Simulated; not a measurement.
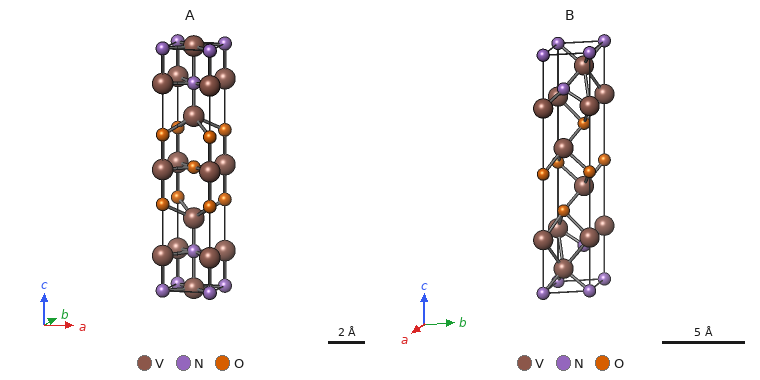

Two structures of V₂NO, each relaxed to rest (conventional cells in solid outline, small ones repeated, not to one scale). Method: DFT PBE, scalar-relativistic, plane waves, PAW, without spin polarisation.

Describe A and B.

A: 12 atoms a cell on a primitive tetragonal lattice, P4/mmm. B: 12 atoms a cell on a primitive hexagonal lattice, P-3m1.

What is the energy order of the two?

A is lower, by 59 meV/atom at this level of theory (energies at zero smearing). Volumes: A 9.3, B 9.1 Å³/atom.

Of two timed runs behind this (PBE cell relaxation), the shorter took 5.1 min of wall time and the longer 7.7 min, on 2 threads of Arm Neoverse V2. Shared hosts; development build.
